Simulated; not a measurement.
Single-point calculation of Sn$_{16}$BO$_{32}$ (part 2 of 2)

Sn$_{16}$BO$_{32}$ (defect cell, 49 atoms in the cell); DFT PBE, scalar-relativistic, plane waves, PAW, spin-polarised; cutoff 420 eV, 1×2×2 k-mesh, Gaussian smearing of 0.05 eV, collinear spins. The structure derives from a Materials Project entry.

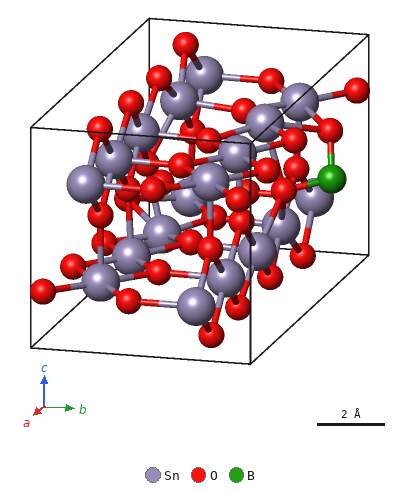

The input geometry (ball-and-stick view of the cell of the calculation, seen slightly off an axis). An atom can appear more than once, as a periodic image.

## Output, continued
```
  k-point 0 ↑: bands = ["-12.1698", "-12.0422", "-12.0111", "-12.0105", "-11.9166", "-11.8561", "-11.8308", "-11.8304", "-11.7331", "-11.6689", "-11.6404", "-11.6396", "-11.5631", "-11.5580", "-11.5579", "-11.5562", "-11.4782", "-11.4778", "-11.4615", "-11.4434", "-11.4432", "-11.4310", "-11.4169", "-11.3806", "-11.3597", "-11.3515", "-11.3514", "-11.3396", "-11.3294", "-11.3215", "-11.3211", "-11.2822", "-11.2756", "-11.2752", "-11.2721", "-11.2388", "-11.2383", "-11.1998", "-11.1627", "-11.1192",
      "-11.0940", "-11.0930", "-11.0497", "-11.0450", "-11.0403", "-11.0393", "-11.0269", "-11.0186", "-11.0058", "-11.0051", "-11.0047", "-10.9995", "-10.9954", "-10.9879", "-10.9875", "-10.9807", "-10.9041", "-10.8887", "-10.8884", "-10.8501", "-10.8103", "-10.8068", "-10.8053", "-10.8047", "-10.7950", "-10.7899", "-10.7848", "-10.7842", "-10.7762", "-10.7515", "-10.7446", "-10.7443", "-10.7203", "-10.7162", "-10.7070", "-10.7068", "-10.7066", "-10.7047", "-10.7012", "-10.7009",
      "-10.6879", "-9.4569", "-9.3780", "-9.2405", "-9.2395", "-8.9784", "-8.5718", "-8.2903", "-8.2891", "-8.2190", "-8.2043", "-8.1126", "-8.1124", "-7.8914", "-7.8892", "-7.7861", "-7.7852", "-7.7086", "-7.6731", "-7.5517", "-7.5509", "-7.4214", "-7.3616", "-7.2988", "-7.2974", "-7.1745", "-6.8630", "-6.7558", "-6.7259", "-6.6757", "-6.6751", "-6.3571", "0.7026", "0.9584", "1.0447", "1.0464", "1.1361", "1.7128", "1.9203", "2.0407",
      "2.0733", "2.0737", "2.1427", "2.1436", "3.2720", "3.2736", "3.3192", "3.5533", "3.5537", "4.1340", "4.3174", "4.4235", "4.4245", "4.6093", "4.7198", "4.8649", "4.9196", "4.9208", "5.0708", "5.1755", "5.2018", "5.2341", "5.2366", "5.2460", "5.2733", "5.3107", "5.4242", "5.4370", "5.4391", "5.6137", "5.6767", "5.6788", "5.7611", "5.7975", "5.8150", "5.8898", "5.9381", "5.9386", "6.0203", "6.0216",
      "6.2629", "6.3044", "6.3375", "6.3393", "6.4001", "6.4029", "6.4037", "6.4376", "6.4384", "6.4389", "6.5342", "6.5481", "6.6484", "6.6488", "6.8261", "6.8276", "6.8328", "6.9646", "7.0824", "7.1055", "7.1559", "7.3351", "7.4234", "7.4933", "7.4943", "7.6065", "7.6079", "7.6352", "7.6481", "7.8750", "7.8761", "8.0001", "8.0085", "8.0100", "8.0573", "8.1450", "8.1737", "8.1746", "8.2171", "8.2749",
      "8.2759", "8.3138", "8.3644", "8.3649", "8.4249", "8.4258", "8.4550", "8.9927", "9.4014", "11.8668", "12.0341", "12.5997", "12.6034", "12.7424", "12.7457", "13.4682", "13.4683", "13.7381", "13.7389", "13.9102", "14.0505", "14.2870", "14.8416", "14.8423", "15.1501", "15.2919", "15.4376", "15.5962"]
  k-point 1 ↑: bands = ["-12.1641", "-12.1530", "-12.0407", "-12.0126", "-11.8956", "-11.8678", "-11.8279", "-11.7712", "-11.7488", "-11.7192", "-11.6784", "-11.6612", "-11.6432", "-11.5650", "-11.5633", "-11.5454", "-11.5433", "-11.4786", "-11.4680", "-11.4394", "-11.4096", "-11.3775", "-11.3653", "-11.3613", "-11.3556", "-11.3458", "-11.3342", "-11.3322", "-11.3150", "-11.3104", "-11.2817", "-11.2814", "-11.2739", "-11.2731", "-11.2443", "-11.2155", "-11.1625", "-11.1450", "-11.1178", "-11.1159",
      "-11.0813", "-11.0665", "-11.0493", "-11.0439", "-11.0418", "-11.0404", "-11.0126", "-11.0070", "-11.0027", "-11.0016", "-10.9949", "-10.9934", "-10.9889", "-10.9850", "-10.9219", "-10.9209", "-10.8929", "-10.8921", "-10.8778", "-10.8669", "-10.8119", "-10.8116", "-10.8071", "-10.8058", "-10.7908", "-10.7900", "-10.7890", "-10.7855", "-10.7550", "-10.7462", "-10.7457", "-10.7452", "-10.7146", "-10.7136", "-10.7069", "-10.7045", "-10.7037", "-10.7022", "-10.6952", "-10.6935",
      "-10.6790", "-9.6829", "-9.3079", "-9.1038", "-9.0649", "-9.0538", "-8.9082", "-8.6987", "-8.6163", "-8.5024", "-8.3254", "-8.2471", "-8.1684", "-8.1461", "-7.8180", "-7.7942", "-7.7758", "-7.7396", "-7.6391", "-7.6229", "-7.5906", "-7.3475", "-7.3370", "-7.2612", "-6.8707", "-6.7793", "-6.7132", "-6.7056", "-6.5843", "-6.5736", "-6.3955", "-6.3896", "1.2392", "1.2904", "1.3890", "1.4457", "1.6298", "1.7162", "1.7794", "1.8629",
      "1.9481", "1.9569", "2.1273", "2.7706", "3.0423", "3.0572", "3.0804", "3.3766", "3.5584", "3.6463", "3.8980", "3.9030", "3.9752", "4.0418", "4.3046", "4.3343", "4.4319", "4.5038", "4.5755", "4.6825", "4.7984", "4.8595", "5.1394", "5.2497", "5.2822", "5.3204", "5.3680", "5.4330", "5.4581", "5.4614", "5.5447", "5.6036", "5.6303", "5.6377", "5.6966", "5.9351", "5.9437", "6.0496", "6.0505", "6.1705",
      "6.2327", "6.3037", "6.3186", "6.3385", "6.3634", "6.3993", "6.4648", "6.5142", "6.6579", "6.7174", "6.7873", "6.9659", "7.0715", "7.0883", "7.1443", "7.1544", "7.2599", "7.3742", "7.4896", "7.5019", "7.5289", "7.5749", "7.6046", "7.6157", "7.6281", "7.6649", "7.7143", "7.7146", "7.7481", "7.7732", "7.7750", "7.8326", "7.8949", "7.9731", "7.9926", "7.9972", "8.0161", "8.0300", "8.1069", "8.1089",
      "8.2360", "8.2365", "8.3407", "8.4000", "8.4567", "8.4752", "8.6780", "8.6943", "11.3833", "11.4829", "12.4855", "12.5015", "12.7581", "12.8724", "13.0767", "13.6220", "13.6738", "13.7749", "13.9034", "13.9288", "14.4468", "14.4801", "14.8032", "14.8156", "15.1404", "15.2046", "15.4384", "15.5049"]
  k-point 2 ↑: bands = ["-12.1636", "-12.1527", "-12.0411", "-12.0131", "-11.8960", "-11.8678", "-11.8276", "-11.7710", "-11.7478", "-11.7178", "-11.6777", "-11.6614", "-11.6434", "-11.5659", "-11.5646", "-11.5463", "-11.5432", "-11.4787", "-11.4677", "-11.4396", "-11.4096", "-11.3774", "-11.3654", "-11.3612", "-11.3556", "-11.3459", "-11.3346", "-11.3325", "-11.3150", "-11.3102", "-11.2819", "-11.2815", "-11.2738", "-11.2727", "-11.2447", "-11.2158", "-11.1617", "-11.1443", "-11.1188", "-11.1168",
      "-11.0804", "-11.0658", "-11.0498", "-11.0431", "-11.0413", "-11.0412", "-11.0123", "-11.0074", "-11.0034", "-11.0016", "-10.9950", "-10.9934", "-10.9889", "-10.9849", "-10.9217", "-10.9207", "-10.8928", "-10.8920", "-10.8779", "-10.8670", "-10.8114", "-10.8110", "-10.8076", "-10.8063", "-10.7904", "-10.7898", "-10.7891", "-10.7859", "-10.7550", "-10.7462", "-10.7459", "-10.7450", "-10.7146", "-10.7136", "-10.7066", "-10.7047", "-10.7040", "-10.7019", "-10.6953", "-10.6935",
      "-10.6788", "-9.6834", "-9.3070", "-9.1037", "-9.0642", "-9.0530", "-8.9088", "-8.6993", "-8.6165", "-8.5015", "-8.3236", "-8.2464", "-8.1689", "-8.1468", "-7.8185", "-7.7937", "-7.7756", "-7.7391", "-7.6384", "-7.6230", "-7.5914", "-7.3487", "-7.3385", "-7.2614", "-6.8714", "-6.7795", "-6.7139", "-6.7062", "-6.5836", "-6.5726", "-6.3956", "-6.3896", "1.2397", "1.2899", "1.3894", "1.4460", "1.6303", "1.7142", "1.7795", "1.8631",
      "1.9477", "1.9564", "2.1257", "2.7704", "3.0412", "3.0572", "3.0794", "3.3771", "3.5585", "3.6469", "3.8997", "3.9040", "3.9754", "4.0427", "4.3060", "4.3354", "4.4324", "4.5042", "4.5751", "4.6830", "4.7986", "4.8604", "5.1397", "5.2498", "5.2828", "5.3210", "5.3675", "5.4329", "5.4578", "5.4611", "5.5445", "5.6035", "5.6309", "5.6374", "5.6957", "5.9340", "5.9436", "6.0501", "6.0506", "6.1695",
      "6.2333", "6.3037", "6.3197", "6.3387", "6.3628", "6.3993", "6.4655", "6.5137", "6.6580", "6.7180", "6.7881", "6.9657", "7.0707", "7.0899", "7.1446", "7.1527", "7.2599", "7.3735", "7.4896", "7.5016", "7.5277", "7.5739", "7.6046", "7.6158", "7.6274", "7.6637", "7.7141", "7.7150", "7.7486", "7.7723", "7.7745", "7.8321", "7.8947", "7.9721", "7.9941", "7.9963", "8.0157", "8.0306", "8.1064", "8.1087",
      "8.2376", "8.2387", "8.3413", "8.4009", "8.4566", "8.4752", "8.6773", "8.6943", "11.3829", "11.4828", "12.4848", "12.5004", "12.7587", "12.8725", "13.0760", "13.6238", "13.6747", "13.7728", "13.9035", "13.9289", "14.4464", "14.4804", "14.8033", "14.8149", "15.1421", "15.2055", "15.4374", "15.5047"]
  k-point 3 ↓: bands = ["-12.2234", "-12.1018", "-12.1012", "-12.0567", "-11.8762", "-11.8513", "-11.8507", "-11.7577", "-11.7558", "-11.7167", "-11.7112", "-11.7098", "-11.7024", "-11.5809", "-11.5736", "-11.5736", "-11.5488", "-11.4458", "-11.4454", "-11.4179", "-11.4100", "-11.3798", "-11.3797", "-11.3651", "-11.3544", "-11.3442", "-11.3439", "-11.3424", "-11.2829", "-11.2758", "-11.2754", "-11.2718", "-11.2108", "-11.1904", "-11.1898", "-11.1771", "-11.1219", "-11.1180", "-11.1169", "-11.1127",
      "-11.0521", "-11.0431", "-11.0425", "-11.0415", "-11.0143", "-11.0062", "-11.0043", "-11.0033", "-11.0003", "-11.0001", "-10.9981", "-10.9881", "-10.9308", "-10.9303", "-10.9270", "-10.9267", "-10.8892", "-10.8849", "-10.8847", "-10.8796", "-10.8105", "-10.8103", "-10.8098", "-10.8091", "-10.7909", "-10.7890", "-10.7885", "-10.7870", "-10.7484", "-10.7459", "-10.7443", "-10.7440", "-10.7105", "-10.7092", "-10.7090", "-10.7065", "-10.7014", "-10.6977", "-10.6976", "-10.6956",
      "-10.6567", "-9.5653", "-9.5641", "-9.1978", "-8.9367", "-8.8584", "-8.8582", "-8.7971", "-8.6296", "-8.6279", "-8.6150", "-8.6129", "-8.3490", "-8.3303", "-8.3289", "-8.2939", "-7.8890", "-7.8211", "-7.8210", "-7.4843", "-7.0357", "-6.9250", "-6.9247", "-6.9109", "-6.7422", "-6.7321", "-6.7312", "-6.7057", "-6.4604", "-6.4188", "-6.4187", "-6.3818", "1.1464", "1.7367", "1.7389", "2.0212", "2.0587", "2.2279", "2.2951", "2.2965",
      "2.5469", "2.5472", "2.5482", "2.5637", "2.6897", "2.6920", "2.6923", "2.6931", "2.9828", "3.0418", "3.0425", "3.4482", "3.5406", "3.6650", "3.8797", "3.8801", "4.0657", "4.0993", "4.0995", "4.2053", "4.2095", "4.3435", "4.7964", "4.7970", "5.0406", "5.0409", "5.0967", "5.1086", "5.6751", "5.6990", "5.6994", "5.7204", "5.7809", "5.8743", "5.8752", "5.8886", "5.9539", "6.0570", "6.0584", "6.0794",
      "6.1581", "6.4709", "6.4711", "6.4968", "6.7959", "6.8360", "6.9199", "6.9216", "7.0527", "7.1276", "7.1279", "7.2566", "7.2904", "7.3376", "7.3582", "7.3588", "7.4799", "7.4882", "7.4982", "7.4990", "7.5755", "7.5759", "7.5855", "7.5972", "7.5975", "7.6040", "7.6735", "7.6993", "7.7240", "7.7247", "7.7265", "7.7620", "7.8929", "7.8938", "7.9792", "8.0629", "8.1219", "8.1877", "8.2337", "8.2341",
      "8.2639", "8.2775", "8.2786", "8.3144", "8.4739", "8.4930", "8.4941", "8.5050", "12.0459", "12.5197", "12.5211", "12.6214", "13.1463", "13.1472", "13.4076", "13.4952", "13.7322", "13.8407", "13.8411", "13.9023", "14.6387", "14.6395", "14.6569", "14.7713", "15.3582", "15.3602", "15.4586", "15.5115"]
--- Löwdin populations: 49 sites ---
  site symbol       q [e]    m [muB]
     0     Sn     12.3294    -0.0000
     1     Sn     12.3883     0.0000
     2     Sn     12.3879     0.0000
     3     Sn     12.3028    -0.0000
     4     Sn     12.3294    -0.0000
     5     Sn     12.3880     0.0000
     6     Sn     12.3878     0.0000
     7     Sn     12.3028    -0.0000
     8     Sn     12.3883     0.0000
     9     Sn     12.3294    -0.0000
    10     Sn     12.3879     0.0000
    11     Sn     12.3029    -0.0000
    12     Sn     12.3878     0.0000
    13     Sn     12.3029    -0.0000
    14     Sn     12.3884     0.0000
    15     Sn     12.3295    -0.0000
    16      O      6.7937     0.0000
    17      O      6.6203    -0.0000
    18      O      6.8009    -0.0000
    19      O      6.8034     0.0000
    20      O      6.7944     0.0000
    21      O      6.8000    -0.0000
    22      O      6.7951     0.0000
    23      O      6.7945     0.0000
    24      O      6.7945     0.0000
    25      O      6.7944     0.0000
    26      O      6.7951     0.0000
    27      O      6.8000    -0.0000
    28      O      6.6202    -0.0000
    29      O      6.8034     0.0000
    30      O      6.8009    -0.0000
    31      O      6.7938     0.0000
    32      O      6.8009    -0.0000
    33      O      6.7938     0.0000
    34      O      6.6202    -0.0000
    35      O      6.8034     0.0000
    36      O      6.7951     0.0000
    37      O      6.7946     0.0000
    38      O      6.7944     0.0000
    39      O      6.8000    -0.0000
    40      O      6.7937     0.0000
    41      O      6.6202    -0.0000
    42      O      6.8009    -0.0000
    43      O      6.8034     0.0000
    44      O      6.7945     0.0000
    45      O      6.7945     0.0000
    46      O      6.7951     0.0000
    47      O      6.8000    -0.0000
    48      B      2.5082     0.0000
  spilling = 0.004890 (of n_electrons = 419.000000)
--- Band densities, each state counted as filled ---
  window                                       electrons  max residual (eV)  cut levels
  e_range: [-0.25, 0.25]             0.750000 + 0.750000             2.2e-6           0
  e_range: [-1.2, 0]                 1.250000 + 1.250000             2.0e-6           0
  e_range: [0, 1.2]                  5.250000 + 5.250000             2.5e-6           0
  e_range: [3.16, 3.68]              4.000000 + 4.000000             9.9e-7           0
```

## Key numbers

- outcome: converged
- electrons treated: 419
- free energy: −114698.4898 eV
- Fermi energy: 11.948 eV
- gap on the k-point mesh: none (metallic)
- net moment of the cell: 0.00 μB
- integrated absolute moment: 0.00 μB
- largest force (length of the vector): 0.064 eV/Å
- wall time: 3 min (CPU time 12 min)
- peak memory: 4.9 GiB

## Notes

Warnings of the run: no lower state was ruled out. The k-point mesh may be coarse for a cell of this size, so the results may not be converged.

Hardware used: 4 threads of Arm Neoverse V2. The host was shared, and the program was a development build.
